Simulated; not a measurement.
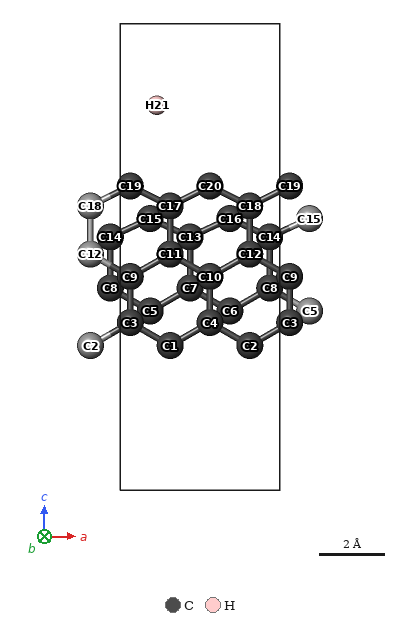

*The input geometry (ball-and-stick view of the cell of the calculation, with the vacuum cut short, along the b axis; neighbours outside the cell are drawn fainter; atoms are numbered from 1 in the order of the input). An atom can appear more than once, as a periodic image.*

Single-point calculation, with input and output: C₂₀H (part 1 of 2)

System: C₂₀H (slab, 21 atoms in the cell).
Method: DFT PBE+D3(BJ), scalar-relativistic, plane waves, PAW, PAW set soft_1, no spin polarisation.

The structure derives from a Materials Project entry. Figures and captions count atoms from 1; the log counts them from 0 in places.

### Input
```yaml
crystal:
  lattice:
    - [4.9292027291, 0.0, 0.0]
    - [0.0, 6.8054113579, 0.0]
    - [0.0, 0.0, 22.2346643469]
  atoms:
    - { symbol: C, position: [0.3122885183, 0.2500141188, 0.1798992752] }
    - { symbol: C, position: [0.8122885183, 0.2500141188, 0.1798992752] }
    - { symbol: C, position: [0.062263501, 0.2500141188, 0.2119095571] }
    - { symbol: C, position: [0.562263501, 0.2500141188, 0.2119095571] }
    - { symbol: C, position: [0.1871989222, 0.7499858812, 0.2279080302] }
    - { symbol: C, position: [0.6871989222, 0.7499858812, 0.2279080302] }
    - { symbol: C, position: [0.4371739048, 0.7499858812, 0.259918312] }
    - { symbol: C, position: [0.9371739048, 0.7499858812, 0.259918312] }
    - { symbol: C, position: [0.062109326, 0.2500141188, 0.2759167852] }
    - { symbol: C, position: [0.562109326, 0.2500141188, 0.2759167852] }
    - { symbol: C, position: [0.3120409925, 0.2500133946, 0.3071026518] }
    - { symbol: C, position: [0.8120409925, 0.2500133946, 0.3071026518] }
    - { symbol: C, position: [0.4371093881, 0.7499905632, 0.3309339292] }
    - { symbol: C, position: [0.9371093881, 0.7499905632, 0.3309339292] }
    - { symbol: C, position: [0.1866551682, 0.7499900467, 0.3565506911] }
    - { symbol: C, position: [0.6866551682, 0.7499900467, 0.3565506911] }
    - { symbol: C, position: [0.3119519864, 0.2500147752, 0.3740490919] }
    - { symbol: C, position: [0.8119519864, 0.2500147752, 0.3740490919] }
    - { symbol: C, position: [0.0621664184, 0.2500173699, 0.40183491] }
    - { symbol: C, position: [0.5621664184, 0.2500173699, 0.40183491] }
    - { symbol: H, position: [0.2288330851, 0.7500173699, 0.514271957] }
basis:
  ecutwfc: 420
kpoints:
  mp_grid: { grid: [6, 4, 1] }
hamiltonian:
  xc: pbe
  pseudopotentials: { kind: paw, paw: { folder: soft_1 } }
  dispersion: d3bj
scf:
  occupations: { method: gaussian, width: 0.1 }
output:
  forces: true
  eigenvalues: true
  write_density: true
  write_potential: true
  elf: true
  volumetric_format: npy
efield:
  axis: 3
  dipole_correction: true
  ramp_width: 0.04
```

Hardware: 4 threads of Arm Neoverse N1, 98 GiB of memory available, shared host.

Launched with:
```bash
dft run input.yaml --threads 4 --pin off --max-ram 12288MiB --backend cpu --events-out ev --progress --plain --runs-dir out
```

### Output
```
Engine: dft, aarch64-unknown-linux-gnu
Pseudopotentials: kind: paw
Pseudopotential: C, paw, valence charge 4, recommended cutoff 420 eV (normal), [file]
Pseudopotential: H, paw, valence charge 1, recommended cutoff 420 eV (normal), [file]
Functional definition: PBE
  parameter kappa = 0.804
  parameter beta = 0.06672455060314922
  exchange = pbe_x(kappa = kappa, mu = beta*pi^2/3)
  correlation = pbe_c(beta = beta)
Crystal: 21 atoms, lattice volume = 745.867 Å³
Basis set: ecut = 420 eV, 14537 PW (Γ), exchange–correlation on 72×96×300 points (8 copies of the dense FFT grid, shifted against one another)
Bands: 62, of which v1, the nominal top of the filled ones, is band 41 counted from 1 (40 counted from 0)
Symmetry: 1 space group operations
Space group: P1 (ITA 1), of the structure as read, at distance tolerance 9.1e-5 Å
k-points: 14 of 24 (time reversal used)
Non-local potential: C, projectors of the file, l = 0: 2, l = 1: 2, l = 2: 1
Non-local potential: H, projectors of the file, l = 0: 2, l = 1: 1
PAW form: soft (Blöchl's): semilocal exchange-correlation on the pseudo side does not see the compensation charge
PAW one-centre angular grid: C, 110 points (default); XC on 64 Gauss nodes
PAW one-centre angular grid: H, 110 points (default); XC on 64 Gauss nodes
Initial wavefunctions: pseudopotential atomic-orbital guess
Functional: x = pbe(κ = 0.804, μ = 0.2195149727645171), c = pbe(β = 0.06672455060314922)
SCF iter   1: F=—  HF=-5020.629060 eV  |F-HF|=—  |Δ(HF+E_count)|=         —  Δρ=6.37e-2  dr2=4.21e1  ethr=3.10e-3  p=-0.000 e·Å  D=-2.03e-8 V/Å  ΔV_dip=0.00 eV  dr2_dipole=5.74e0  V_vac-E_F(+/−)=8.54/8.54 eV  ⟨swp⟩=10.1  Hψ=4839  notcnv=0  defer=71
efield: sawtooth ramp at fractional position 0.8271 (placed from the atoms, in the widest stretch of the axis that holds none; the zero of the levels goes with the place), width 0.0400; the density the first Hamiltonian is built on has a dipole p = -0.000 e·Å; the dipole correction subtracts the counter field D = -2.03e-8 V/Å, which shifts the + side's vacuum level by +0.00 eV against the − side's; the planar-averaged density in the ramp window peaks in size at 6.9e-7 e/Å³
preconditioner: auto → LDOS  [metal: Δε(μ)=0.088 eV  Ē_g=13.611 eV  σ=0.100 eV  W_gap=0.46  n_scr=86 (ndim 8)  ℏωp=12.2 eV  f_vac=0.631  D(μ)=10.26/eV (n_scr^D=46)  β→1.0]
SCF iter   2: F=—  HF=-5027.627393 eV  |F-HF|=—  |Δ(HF+E_count)|=    7.00e0  Δρ=5.76e-2  dr2=2.00e2  ethr=3.10e-3  p=1.720 e·Å  D=4.17e-1 V/Å  ΔV_dip=-9.28 eV  dr2_dipole=1.72e2  V_vac-E_F(+/−)=-1.18/8.10 eV  ⟨swp⟩=13.5  Hψ=5404  notcnv=0  defer=166  recentre
SCF iter   3: F=—  HF=-5011.517114 eV  |F-HF|=—  |Δ(HF+E_count)|=    1.61e1  Δρ=3.31e-2  dr2=1.44e1  ethr=3.10e-3  p=0.221 e·Å  D=5.35e-2 V/Å  ΔV_dip=-1.19 eV  dr2_dipole=3.16e-1  V_vac-E_F(+/−)=6.66/7.83 eV  ⟨swp⟩=4.0  Hψ=2194  notcnv=0  defer=169
SCF iter   4: F=—  HF=-5011.611970 eV  |F-HF|=—  |Δ(HF+E_count)|=   9.49e-2  Δρ=2.27e-2  dr2=1.97e1  ethr=3.10e-3  p=-0.219 e·Å  D=-5.32e-2 V/Å  ΔV_dip=1.18 eV  dr2_dipole=7.18e0  V_vac-E_F(+/−)=8.49/7.30 eV  ⟨swp⟩=3.1  Hψ=1713  notcnv=0  defer=161
SCF iter   5: F=—  HF=-5010.094665 eV  |F-HF|=—  |Δ(HF+E_count)|=    1.52e0  Δρ=1.67e-2  dr2=1.08e1  ethr=3.10e-3  p=-0.780 e·Å  D=-1.89e-1 V/Å  ΔV_dip=4.21 eV  dr2_dipole=4.92e0  V_vac-E_F(+/−)=11.28/7.08 eV  ⟨swp⟩=2.4  Hψ=792  notcnv=0  defer=161
SCF iter   6: F=—  HF=-5011.258665 eV  |F-HF|=—  |Δ(HF+E_count)|=    1.16e0  Δρ=2.65e-2  dr2=1.70e1  ethr=3.10e-3  p=-0.581 e·Å  D=-1.41e-1 V/Å  ΔV_dip=3.13 eV  dr2_dipole=3.14e0  V_vac-E_F(+/−)=10.20/7.08 eV  ⟨swp⟩=2.2  Hψ=1103  notcnv=0  defer=159
SCF iter   7: F=—  HF=-5009.524824 eV  |F-HF|=—  |Δ(HF+E_count)|=    1.73e0  Δρ=1.36e-2  dr2=4.88e0  ethr=3.10e-3  p=-0.299 e·Å  D=-7.26e-2 V/Å  ΔV_dip=1.61 eV  dr2_dipole=8.62e-1  V_vac-E_F(+/−)=8.69/7.08 eV  ⟨swp⟩=2.1  Hψ=968  notcnv=0  defer=158
SCF iter   8: F=—  HF=-5010.999044 eV  |F-HF|=—  |Δ(HF+E_count)|=    1.47e0  Δρ=2.10e-2  dr2=1.42e1  ethr=3.10e-3  p=-0.004 e·Å  D=-9.15e-4 V/Å  ΔV_dip=0.02 eV  dr2_dipole=4.15e0  V_vac-E_F(+/−)=6.99/6.97 eV  ⟨swp⟩=2.0  Hψ=1001  notcnv=0  defer=157  recentre
SCF iter   9: F=—  HF=-5010.596158 eV  |F-HF|=—  |Δ(HF+E_count)|=   4.03e-1  Δρ=2.12e-2  dr2=1.27e1  ethr=3.10e-3  p=0.193 e·Å  D=4.68e-2 V/Å  ΔV_dip=-1.04 eV  dr2_dipole=3.08e0  V_vac-E_F(+/−)=5.79/6.82 eV  ⟨swp⟩=1.0  Hψ=711  notcnv=0  defer=157
SCF iter  10: F=—  HF=-5009.543397 eV  |F-HF|=—  |Δ(HF+E_count)|=    1.05e0  Δρ=1.72e-2  dr2=8.05e0  ethr=3.10e-3  p=0.133 e·Å  D=3.23e-2 V/Å  ΔV_dip=-0.72 eV  dr2_dipole=2.01e0  V_vac-E_F(+/−)=6.10/6.82 eV  ⟨swp⟩=1.9  Hψ=777  notcnv=0  defer=157
SCF iter  11: F=—  HF=-5010.488881 eV  |F-HF|=—  |Δ(HF+E_count)|=   9.45e-1  Δρ=2.02e-2  dr2=1.17e1  ethr=3.10e-3  p=0.266 e·Å  D=6.46e-2 V/Å  ΔV_dip=-1.44 eV  dr2_dipole=3.44e0  V_vac-E_F(+/−)=5.49/6.92 eV  ⟨swp⟩=2.0  Hψ=831  notcnv=0  defer=158
SCF iter  12: F=—  HF=-5010.110857 eV  |F-HF|=—  |Δ(HF+E_count)|=   3.78e-1  Δρ=1.91e-2  dr2=1.08e1  ethr=3.10e-3  p=0.188 e·Å  D=4.56e-2 V/Å  ΔV_dip=-1.01 eV  dr2_dipole=3.13e0  V_vac-E_F(+/−)=5.88/6.89 eV  ⟨swp⟩=1.0  Hψ=987  notcnv=0  defer=158
SCF iter  13: F=—  HF=-5009.486623 eV  |F-HF|=—  |Δ(HF+E_count)|=   6.24e-1  Δρ=1.49e-2  dr2=6.93e0  ethr=3.10e-3  p=0.037 e·Å  D=8.90e-3 V/Å  ΔV_dip=-0.20 eV  dr2_dipole=2.10e0  V_vac-E_F(+/−)=6.58/6.78 eV  ⟨swp⟩=1.8  Hψ=725  notcnv=0  defer=157
SCF iter  14: F=—  HF=-5009.433098 eV  |F-HF|=—  |Δ(HF+E_count)|=   5.35e-2  Δρ=1.15e-2  dr2=3.88e0  ethr=3.10e-3  p=0.058 e·Å  D=1.41e-2 V/Å  ΔV_dip=-0.31 eV  dr2_dipole=1.12e0  V_vac-E_F(+/−)=6.46/6.78 eV  ⟨swp⟩=1.0  Hψ=989  notcnv=0  defer=157
SCF iter  15: F=—  HF=-5009.707549 eV  |F-HF|=—  |Δ(HF+E_count)|=   2.74e-1  Δρ=1.81e-2  dr2=9.87e0  ethr=3.10e-3  p=0.027 e·Å  D=6.63e-3 V/Å  ΔV_dip=-0.15 eV  dr2_dipole=2.81e0  V_vac-E_F(+/−)=6.63/6.78 eV  ⟨swp⟩=1.0  Hψ=711  notcnv=0  defer=157  recentre
SCF iter  16: F=—  HF=-5009.408738 eV  |F-HF|=—  |Δ(HF+E_count)|=   2.99e-1  Δρ=7.61e-3  dr2=1.81e0  ethr=3.10e-3  p=0.079 e·Å  D=1.91e-2 V/Å  ΔV_dip=-0.42 eV  dr2_dipole=5.12e-1  V_vac-E_F(+/−)=6.39/6.81 eV  ⟨swp⟩=1.0  Hψ=711  notcnv=0  defer=157
SCF iter  17: F=—  HF=-5009.403068 eV  |F-HF|=—  |Δ(HF+E_count)|=   5.67e-3  Δρ=7.43e-3  dr2=1.64e0  ethr=2.23e-3  p=0.050 e·Å  D=1.20e-2 V/Å  ΔV_dip=-0.27 eV  dr2_dipole=4.81e-1  V_vac-E_F(+/−)=6.50/6.77 eV  ⟨swp⟩=1.0  Hψ=817  notcnv=0  defer=157
SCF iter  18: F=—  HF=-5009.387216 eV  |F-HF|=—  |Δ(HF+E_count)|=   1.59e-2  Δρ=2.23e-3  dr2=1.57e-1  ethr=2.03e-3  p=0.065 e·Å  D=1.58e-2 V/Å  ΔV_dip=-0.35 eV  dr2_dipole=4.20e-2  V_vac-E_F(+/−)=6.45/6.80 eV  ⟨swp⟩=1.0  Hψ=815  notcnv=0  defer=157
SCF iter  19: F=—  HF=-5009.392800 eV  |F-HF|=—  |Δ(HF+E_count)|=   5.58e-3  Δρ=4.64e-3  dr2=6.79e-1  ethr=1.94e-4  p=0.068 e·Å  D=1.66e-2 V/Å  ΔV_dip=-0.37 eV  dr2_dipole=1.97e-1  V_vac-E_F(+/−)=6.44/6.80 eV  ⟨swp⟩=1.1  Hψ=708  notcnv=0  defer=157
SCF iter  20: F=—  HF=-5009.392752 eV  |F-HF|=—  |Δ(HF+E_count)|=   4.82e-5  Δρ=4.72e-3  dr2=6.78e-1  ethr=1.94e-4  p=0.066 e·Å  D=1.61e-2 V/Å  ΔV_dip=-0.36 eV  dr2_dipole=1.90e-1  V_vac-E_F(+/−)=6.44/6.80 eV  ⟨swp⟩=1.0  Hψ=706  notcnv=0  defer=157
SCF iter  21: F=—  HF=-5009.384864 eV  |F-HF|=—  |Δ(HF+E_count)|=   7.89e-3  Δρ=5.46e-4  dr2=7.46e-3  ethr=1.94e-4  p=0.055 e·Å  D=1.34e-2 V/Å  ΔV_dip=-0.30 eV  dr2_dipole=1.82e-3  V_vac-E_F(+/−)=6.49/6.79 eV  ⟨swp⟩=1.1  Hψ=707  notcnv=0  defer=157
SCF iter  22: F=—  HF=-5009.384709 eV  |F-HF|=—  |Δ(HF+E_count)|=   1.55e-4  Δρ=4.41e-4  dr2=5.86e-3  ethr=9.21e-6  p=0.053 e·Å  D=1.28e-2 V/Å  ΔV_dip=-0.28 eV  dr2_dipole=1.39e-3  V_vac-E_F(+/−)=6.50/6.78 eV  ⟨swp⟩=1.7  Hψ=726  notcnv=0  defer=157
SCF iter  23: F=—  HF=-5009.384655 eV  |F-HF|=—  |Δ(HF+E_count)|=   5.34e-5  Δρ=1.92e-4  dr2=1.29e-3  ethr=7.23e-6  p=0.053 e·Å  D=1.28e-2 V/Å  ΔV_dip=-0.28 eV  dr2_dipole=4.18e-4  V_vac-E_F(+/−)=6.50/6.78 eV  ⟨swp⟩=1.0  Hψ=706  notcnv=0  defer=157
SCF iter  24: F=—  HF=-5009.384646 eV  |F-HF|=—  |Δ(HF+E_count)|=   9.62e-6  Δρ=5.17e-5  dr2=4.24e-5  ethr=1.60e-6  p=0.053 e·Å  D=1.28e-2 V/Å  ΔV_dip=-0.28 eV  dr2_dipole=4.55e-7  V_vac-E_F(+/−)=6.50/6.78 eV  ⟨swp⟩=1.3  Hψ=715  notcnv=0  defer=157
SCF iter  25: F=—  HF=-5009.384824 eV  |F-HF|=—  |Δ(HF+E_count)|=   1.78e-4  Δρ=3.00e-5  dr2=1.16e-5  ethr=5.24e-8  p=0.053 e·Å  D=1.27e-2 V/Å  ΔV_dip=-0.28 eV  dr2_dipole=3.98e-7  V_vac-E_F(+/−)=6.50/6.78 eV  ⟨swp⟩=2.0  Hψ=1136  notcnv=0  defer=157
SCF iter  26: F=—  HF=-5009.384827 eV  |F-HF|=—  |Δ(HF+E_count)|=   2.87e-6  Δρ=2.02e-5  dr2=7.03e-6  ethr=1.43e-8  p=0.052 e·Å  D=1.27e-2 V/Å  ΔV_dip=-0.28 eV  dr2_dipole=1.04e-6  V_vac-E_F(+/−)=6.50/6.78 eV  ⟨swp⟩=2.0  Hψ=889  notcnv=0  defer=157
SCF iter  27: F=—  HF=-5009.384826 eV  |F-HF|=—  |Δ(HF+E_count)|=   3.71e-7  Δρ=1.13e-5  dr2=3.08e-6  ethr=8.67e-9  p=0.052 e·Å  D=1.27e-2 V/Å  ΔV_dip=-0.28 eV  dr2_dipole=8.19e-7  V_vac-E_F(+/−)=6.50/6.78 eV  ⟨swp⟩=1.0  Hψ=706  notcnv=0  defer=157
SCF iter  28: F=—  HF=-5009.384827 eV  |F-HF|=—  |Δ(HF+E_count)|=   7.71e-7  Δρ=5.86e-6  dr2=1.18e-6  ethr=3.80e-9  p=0.052 e·Å  D=1.27e-2 V/Å  ΔV_dip=-0.28 eV  dr2_dipole=4.44e-7  V_vac-E_F(+/−)=6.50/6.78 eV  ⟨swp⟩=1.1  Hψ=707  notcnv=0  defer=157
SCF iter  29: F=-5009.384827 eV  HF=-5009.384827 eV  |F-HF|=9.11e-8  |Δ(HF+E_count)|=   7.22e-8  Δρ=1.55e-6  dr2=2.37e-8  ethr=1.23e-10  p=0.052 e·Å  D=1.27e-2 V/Å  ΔV_dip=-0.28 eV  dr2_dipole=2.24e-9  V_vac-E_F(+/−)=6.50/6.78 eV  ⟨swp⟩=30.6  Hψ=9285  notcnv=0
SCF 1 converged in 29 iterations: F = -5009.384827 eV  dr2 = 2.37e-8
  greatest PAW one-centre occupation: 0.700 electrons in one spin orbital (limit 2), on the C atom at site 15 (counted from 0), in its partial waves of l = 0
```

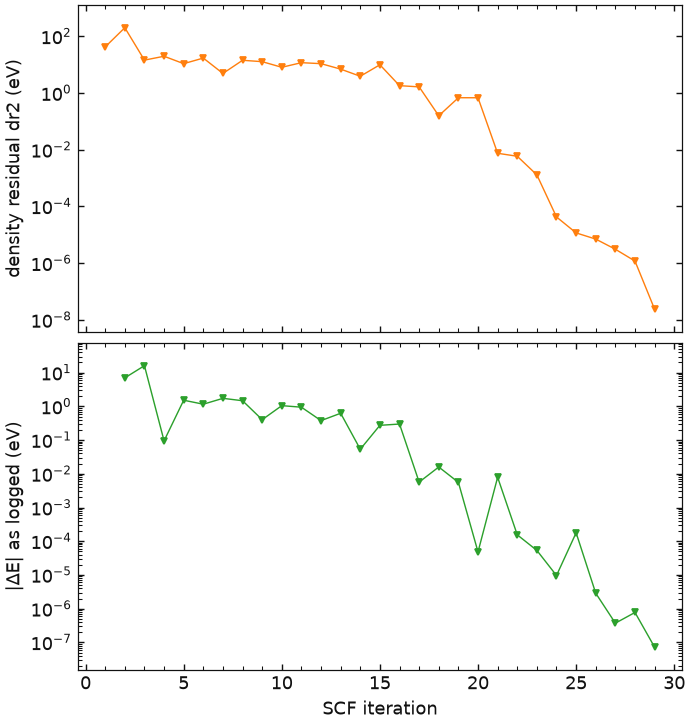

*Convergence of the self-consistent field: density residual dr2 and size of the energy change against the SCF iteration.*

The residual saws up and down around 10 from about step 3 to 17 before it settles.

Time and hardware: the PBE+D3(BJ) single point behind this (21 atoms in its input) took 70 s (wall time) on 4 threads of Arm Neoverse N1. The machine was shared, and the program was a development build.
